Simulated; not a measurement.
**Run report: LiW$_{12}$Se$_{24}$ (charge +1), geometry relaxation (part 3 of 3)**

LiW$_{12}$Se$_{24}$ (defect cell, 37 atoms in the cell, total charge +1); DFT PBE+D3(BJ), scalar-relativistic, plane waves, PAW, no spin polarisation; cutoff 420 eV, 2×2×2 k-mesh, Gaussian smearing of 0.01 eV. The structure derives from a Materials Project entry. It belongs to a series of runs on one base structure; here: Li interstitial, charge +1, atoms relaxed at the host's cell.

Trajectory as extended XYZ (Å, eV, eV/Å), 3 frames, from step=1 to step=3
```
37
Lattice="-3.2790 5.6794 7.0056 -3.2790 -5.6794 7.0056 6.5580 0.0000 7.0056" Properties=species:S:1:pos:R:3:forces:R:3 step=1 energy=-256128.87364
W    -3.2851    0.0197    7.0094   -0.0817  -0.0729   0.0791
W     1.6509    2.8290   14.0113   -0.1031   0.1506   0.0822
W    -1.6139   -2.8510    7.0075   -0.2440   0.1469   0.0146
W     0.0003    0.0033    7.0102    0.0034   0.1569  -0.2011
W     0.0004    0.0032   14.0131    0.0027   0.0053   0.0015
W     1.6219   -2.8392   14.0111    0.1147   0.0494   0.0371
W    -1.6644    2.8284    7.0073    0.0630   0.0305  -0.0251
W     1.6287   -2.8506    7.0097    0.1159  -0.0210   0.0628
W     0.0005    0.0031   -0.0005    0.0220   0.0556   0.1217
W    -1.6216   -2.8393   14.0152   -0.1119   0.1034  -0.0007
W    -3.2722    0.0199   14.0109    0.0871  -0.0913  -0.0733
W     3.2794    0.0326    7.0079    0.0743  -0.2015   0.0840
Se   -1.6367   -0.9420    8.6920    0.0016  -0.0129  -0.1185
Se   -3.2832    1.8922    8.7177   -0.0012  -0.0190  -0.1458
Se    0.0060   -3.7852    8.7180   -0.0074   0.0051  -0.1546
Se    1.6375   -0.9421    8.6922    0.0141  -0.0011  -0.1064
Se    1.6360   -0.9406   15.7031    0.0125  -0.0034  -0.0934
Se   -3.2890   -3.7590    8.7045    0.1490   0.0051  -0.3735
Se    0.0002    1.8936    8.6922    0.0067  -0.0068  -0.1108
Se    0.0000    1.8915   15.7032    0.0003   0.0255  -0.0940
Se   -1.6075    4.7133    8.6734   -0.1312   0.1295   0.0707
Se    3.2780    1.9026    8.7183   -0.0300   0.0081  -0.1659
Se   -1.6350   -0.9413   15.7030   -0.0042  -0.0169  -0.0909
Se    4.9110   -0.9476    8.7033   -0.1410  -0.0873  -0.3609
Se   -1.6354   -0.9409   12.3230   -0.0038   0.0120   0.0960
Se   -3.2741    1.8926   12.3025   -0.0214   0.0054   0.1520
Se    0.0013   -3.7773   12.3027   -0.0030  -0.0066   0.1565
Se    1.6355   -0.9414   12.3230    0.0008  -0.0163   0.0927
Se   -4.9207   -0.9419   12.3284   -0.0119   0.0200   0.0865
Se   -0.0108    1.9511    5.3214    0.1378  -0.3291   0.1889
Se    0.0007    1.8917   12.3232    0.0164   0.0087   0.0959
Se    3.2793   -3.7860   12.3288    0.0124   0.0252   0.1242
Se    1.6647   -0.9679    5.3298   -0.0524   0.1746   0.0927
Se    3.2735    1.8944   12.3026   -0.0483   0.0276   0.1600
Se    1.6424    4.7378   12.3289   -0.0089  -0.0067   0.1274
Se   -1.6719   -0.9329    5.3249    0.1527  -0.2565   0.1750
Li    0.0105    0.0013    3.5130    0.0178   0.0039   0.0131
37
Lattice="-3.2790 5.6794 7.0056 -3.2790 -5.6794 7.0056 6.5580 0.0000 7.0056" Properties=species:S:1:pos:R:3:forces:R:3 step=2 energy=-256128.83368 accepted=F
W    -3.2817   -0.0152    7.0068    0.0029   0.2149  -0.0448
W     1.6214    2.8403   14.0147    0.1736  -0.1800  -0.0851
W    -1.6361   -2.8370    7.0111    0.3168  -0.1552  -0.0215
W     0.0005    0.0032    7.0113    0.0140  -0.1828   0.1740
W     0.0039    0.0090   14.0168   -0.0354  -0.0237  -0.0083
W     1.6443   -2.8251   14.0164   -0.1700  -0.0548  -0.0405
W    -1.6339    2.8455    7.0049   -0.1700  -0.0811   0.0012
W     1.6535   -2.8314    7.0064   -0.1806  -0.0568  -0.0383
W    -0.0028    0.0054    0.0038    0.0081  -0.0438  -0.0934
W    -1.6449   -2.8142   14.0147    0.1706  -0.1822  -0.0057
W    -3.2666   -0.0010   14.0104   -0.0821   0.1510   0.0333
W     3.2716    0.0052    7.0093   -0.0419   0.2671  -0.0834
Se   -1.6314   -0.9428    8.6867   -0.0540   0.0158   0.1824
Se   -3.2794    1.8861    8.6689    0.0102   0.0434   0.2518
Se    0.0100   -3.7799    8.6752    0.0435  -0.0151   0.2476
Se    1.6336   -0.9409    8.6893    0.0055  -0.0019   0.1300
Se    1.6376   -0.9377   15.7012    0.0200  -0.0146   0.1185
Se   -3.2605   -3.7628    8.6659   -0.2448  -0.0072   0.4191
Se    0.0052    1.8918    8.6841   -0.0472   0.0830   0.1567
Se   -0.0055    1.8964   15.7029    0.0128  -0.0289   0.1184
Se   -1.6282    4.7400    8.6856    0.1070  -0.1647   0.0022
Se    3.2674    1.9058    8.6738    0.0830  -0.0063   0.2932
Se   -1.6305   -0.9349   15.7019   -0.0278   0.0140   0.1122
Se    4.8834   -0.9611    8.6640    0.1602   0.1209   0.4098
Se   -1.6277   -0.9282   12.3266   -0.0500  -0.0525  -0.1200
Se   -3.2776    1.8985   12.3449    0.0716  -0.0574  -0.2429
Se   -0.0002   -3.7758   12.3502    0.0427   0.0423  -0.2624
Se    1.6309   -0.9445   12.3291    0.0539   0.0127  -0.1118
Se   -4.9248   -0.9299   12.3351    0.0653  -0.1011  -0.1027
Se    0.0180    1.8830    5.3428   -0.2082   0.4186  -0.2295
Se    0.0024    1.8911   12.3262   -0.0304   0.0342  -0.1199
Se    3.2806   -3.7829   12.3422   -0.0499  -0.0369  -0.1999
Se    1.6473   -0.9319    5.3304    0.1243  -0.2278  -0.0708
Se    3.2649    1.8988   12.3522    0.1343  -0.0682  -0.2916
Se    1.6397    4.7383   12.3434   -0.0172   0.0047  -0.2187
Se   -1.6379   -0.9823    5.3399   -0.1891   0.3124  -0.2287
Li   -0.0092   -0.0042    3.4972   -0.0216   0.0081  -0.0309
37
Lattice="-3.2790 5.6794 7.0056 -3.2790 -5.6794 7.0056 6.5580 0.0000 7.0056" Properties=species:S:1:pos:R:3:forces:R:3 step=3 energy=-256128.91546
W    -3.2866    0.0102    7.0102   -0.0024  -0.0015   0.0021
W     1.6415    2.8343   14.0115   -0.0048  -0.0031  -0.0012
W    -1.6230   -2.8448    7.0081    0.0011  -0.0012  -0.0019
W     0.0004    0.0045    7.0098   -0.0007  -0.0019   0.0048
W     0.0007    0.0042   14.0138   -0.0035  -0.0029  -0.0016
W     1.6306   -2.8317   14.0117    0.0035   0.0020  -0.0062
W    -1.6552    2.8347    7.0083    0.0012  -0.0015  -0.0029
W     1.6387   -2.8455    7.0101    0.0018   0.0008   0.0022
W     0.0005    0.0042    0.0003   -0.0002   0.0016  -0.0067
W    -1.6300   -2.8317   14.0157    0.0000   0.0012   0.0041
W    -3.2707    0.0100   14.0116    0.0004  -0.0010  -0.0044
W     3.2793    0.0227    7.0080    0.0030   0.0004  -0.0019
Se   -1.6371   -0.9411    8.6889    0.0008  -0.0008   0.0041
Se   -3.2832    1.8920    8.7019   -0.0030   0.0005  -0.0002
Se    0.0074   -3.7837    8.7017    0.0008  -0.0003  -0.0001
Se    1.6377   -0.9412    8.6890    0.0022  -0.0016   0.0029
Se    1.6363   -0.9396   15.7020   -0.0005   0.0000   0.0005
Se   -3.2782   -3.7596    8.6823    0.0021  -0.0033   0.0029
Se    0.0005    1.8950    8.6894   -0.0010   0.0013  -0.0006
Se    0.0000    1.8927   15.7016   -0.0002   0.0018   0.0035
Se   -1.6198    4.7253    8.6822   -0.0037   0.0016   0.0047
Se    3.2770    1.9040    8.7017    0.0014   0.0015   0.0017
Se   -1.6347   -0.9408   15.7019    0.0009   0.0017   0.0002
Se    4.8992   -0.9531    8.6822    0.0022   0.0027   0.0047
Se   -1.6352   -0.9396   12.3255    0.0005   0.0015   0.0002
Se   -3.2739    1.8917   12.3199    0.0012   0.0016   0.0018
Se    0.0026   -3.7754   12.3199   -0.0013   0.0013   0.0011
Se    1.6354   -0.9406   12.3255    0.0014  -0.0012   0.0011
Se   -4.9201   -0.9414   12.3324    0.0002   0.0004   0.0005
Se   -0.0003    1.9206    5.3338   -0.0004  -0.0065  -0.0043
Se    0.0014    1.8926   12.3256   -0.0016   0.0010  -0.0007
Se    3.2795   -3.7842   12.3325   -0.0011  -0.0006  -0.0007
Se    1.6600   -0.9536    5.3338   -0.0048   0.0040  -0.0029
Se    3.2725    1.8958   12.3200    0.0001  -0.0003   0.0000
Se    1.6420    4.7382   12.3325   -0.0012   0.0014  -0.0018
Se   -1.6588   -0.9540    5.3338    0.0060  -0.0010  -0.0030
Li    0.0007    0.0039    3.5068   -0.0004   0.0005  -0.0021
```

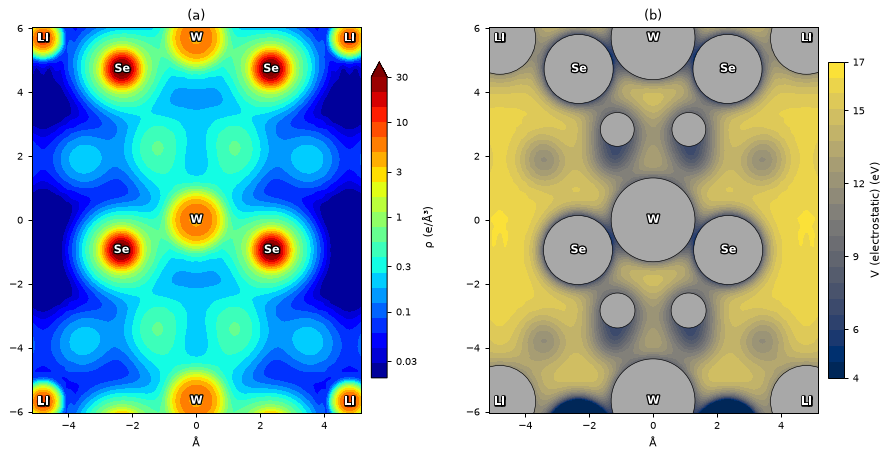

(a) valence pseudo-density; (b) electrostatic potential (local pseudopotential plus Hartree) felt by an electron on the (110) plane of the calculation cell. Grey discs, where drawn, cover atomic cores. W–Se (2.53 Å): the density is about 0.55 e/Å³ at the midpoint. Li–Se (2.65 Å): ρ at the midpoint is about 0.23 e/Å³. Away from the nuclei the density in this plane falls to 0.007 e/Å³ at its lowest. Outside the cores the potential energy rises away from the atoms and is highest about 2.6 Å from the nearest atoms; outside the discs it spans about 12 eV, and its zero is arbitrary. The fields are those of the smooth PAW valence density.

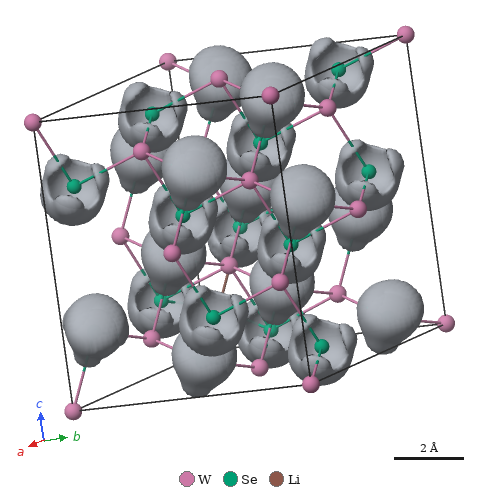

Isosurface of the electron localisation function at 0.75 (grey), seen at an oblique angle. Core shells and regions of very low density are left out. Sticks mark near contacts. The outline is the calculation cell. Profiles from the grid: W–Se (2.53 Å): the ELF is about 0.50 at the midpoint. Li–Se (2.65 Å): the ELF is about 0.75 at the midpoint, which marks a largely ionic contact.

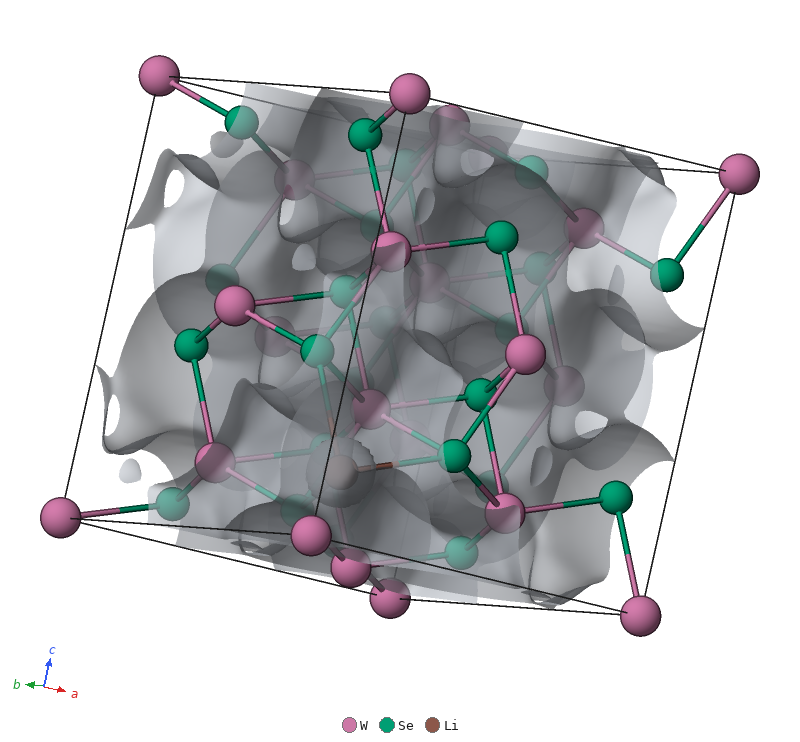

Isosurface of the valence electron density at 0.15 e/Å³ (grey), seen at an oblique angle. Sticks mark near contacts. The outline is the calculation cell. At this value the density is joined into sheets; it holds about 95 % of the electrons treated as valence (semicore included). It is pinched off along the Li–Se (2.65 Å) contacts. On the grid the lowest density along these lines, outside the cores, is 0.54 e/Å³ (W–Se, 2.53 Å) and 0.1 e/Å³ (Li–Se, 2.65 Å).

This output came from the following input.

The input
```yaml
crystal:
  lattice:
    - [-3.2790113025, 5.6794141744, 7.0056216897]
    - [-3.2790113024, -5.6794141745, 7.0056216897]
    - [6.5580226049, 1.0e-10, 7.0056216897]
  atoms:
    - { symbol: W, position: [0.5022214813, 0.498750628, -0.000437957] }
    - { symbol: W, position: [0.8318125184, 0.3336953506, 0.8344930141] }
    - { symbol: W, position: [0.1644516951, 0.666448599, 0.1693621238] }
    - { symbol: W, position: [0.3338300958, 0.3332452596, 0.3335786801] }
    - { symbol: W, position: [0.6670150681, 0.6664566892, 0.6667921829] }
    - { symbol: W, position: [0.3342634635, 0.8341745927, 0.8315361157] }
    - { symbol: W, position: [0.6670143523, 0.1690090397, 0.1642185647] }
    - { symbol: W, position: [-0.0002114657, 0.5016986081, 0.4990923793] }
    - { symbol: W, position: [0.0002202777, -0.0003178918, 2.39256e-05] }
    - { symbol: W, position: [0.4993115574, 0.9992445763, 0.5020018538] }
    - { symbol: W, position: [0.8347299462, 0.831218696, 0.3340061544] }
    - { symbol: W, position: [0.1696237081, 0.1638854933, 0.6668133955] }
    - { symbol: Se, position: [0.4138302525, 0.5796981089, 0.2471848208] }
    - { symbol: Se, position: [0.7482566461, 0.4150935515, 0.0810352997] }
    - { symbol: Se, position: [0.0812621859, 0.7477440977, 0.4154183225] }
    - { symbol: Se, position: [0.2474142156, 0.4132907747, 0.5800429611] }
    - { symbol: Se, position: [0.5812078958, 0.7468169294, 0.9134768908] }
    - { symbol: Se, position: [0.2504021863, 0.9122749544, 0.0798208245] }
    - { symbol: Se, position: [0.5802754659, 0.2468680952, 0.4135973361] }
    - { symbol: Se, position: [0.9136979893, 0.5806495458, 0.7471677406] }
    - { symbol: Se, position: [0.909336394, 0.0794472874, 0.2492795395] }
    - { symbol: Se, position: [0.4157054333, 0.0807082348, 0.7480568261] }
    - { symbol: Se, position: [0.7473937188, 0.9131378767, 0.5809515465] }
    - { symbol: Se, position: [0.0810715561, 0.2479170586, 0.9133485685] }
    - { symbol: Se, position: [0.5866318079, 0.7522920357, 0.4200943674] }
    - { symbol: Se, position: [0.9183954788, 0.5851652144, 0.2525357334] }
    - { symbol: Se, position: [0.2527656316, 0.9178452887, 0.5855072827] }
    - { symbol: Se, position: [0.4203278681, 0.5860877684, 0.7525973425] }
    - { symbol: Se, position: [0.7537861875, 0.9196263241, 0.0863707581] }
    - { symbol: Se, position: [0.4255144555, 0.0819781913, 0.2520977035] }
    - { symbol: Se, position: [0.7528532122, 0.4197738227, 0.5864161544] }
    - { symbol: Se, position: [0.0866234193, 0.7532447187, 0.9199762418] }
    - { symbol: Se, position: [0.0837680651, 0.2541992261, 0.4228227567] }
    - { symbol: Se, position: [0.5857660405, 0.2522032258, 0.9181371892] }
    - { symbol: Se, position: [0.9202437258, 0.0860415786, 0.7535766039] }
    - { symbol: Se, position: [0.2562168277, 0.4204699876, 0.08340911] }
    - { symbol: Li, position: [0.1667322432, 0.1665058951, 0.1682174843] }
  host:
    lattice:
      - [3.2790113025, 0.0, 0.0]
      - [-1.6395056513, 2.8397070872, 0.0]
      - [0.0, 0.0, 7.0056216897]
    atoms:
      - { symbol: W, position: [0.0, 0.0, 0.0] }
      - { symbol: Se, position: [0.3333333333, 0.6666666667, 0.240557159] }
      - { symbol: Se, position: [0.3333333333, 0.6666666667, 0.759442841] }
total_charge: 1
basis:
  ecutwfc: 420
  xc_grid: 2
kpoints:
  mp_grid: { grid: [2, 2, 2], shift: [0.5, 0.5, 0.5] }
hamiltonian:
  xc: pbe
  dispersion: d3bj
scf:
  occupations: { method: gaussian, width: 0.01 }
output:
  forces: true
  stress: false
  eigenvalues: true
  charged_corrections:
    defect_position: [0.16666667, 0.16666667, 0.16666667]
    epsilon: [[14.1909, 0.0, 0.0], [0.0, 14.1909, 0.0], [0.0, 0.0, 5.3021]]
  write_density: true
  write_potential: true
  elf: true
  volumetric_format: npy
relax:
  adjacent_minimum: "off"
  f_tol: 0.025
  max_steps: 45
```

Run as:
```bash
dft run input.yaml --threads 4 --pin off --max-ram 10240MiB --backend cpu --events-out ev --progress --plain --runs-dir out
```

Summary

```json
{"quantity": "outcome", "value": "converged"}
{"quantity": "electrons treated", "value": "554"}
{"quantity": "free energy", "value": "−256128.9155 eV"}
{"quantity": "Fermi energy", "value": "12.250 eV"}
{"quantity": "gap on the k-point mesh", "value": "1.23 eV"}
{"quantity": "final volume", "value": "782.79 Å³"}
{"quantity": "largest force (length of the vector) at the end", "value": "0.008 eV/Å"}
{"quantity": "hardware", "value": "4 threads of Arm Neoverse V1, 24 GiB of memory available, shared host"}
{"quantity": "wall time", "value": "5.1 min (CPU time 20 min)"}
{"quantity": "peak memory", "value": "4.7 GiB"}
```

Remarks

The cell is charged and computed with a neutralising background, so its energy and pressure depend on the cell and aren't those of a real crystal. Spin–orbit coupling is left out, which matters for W.
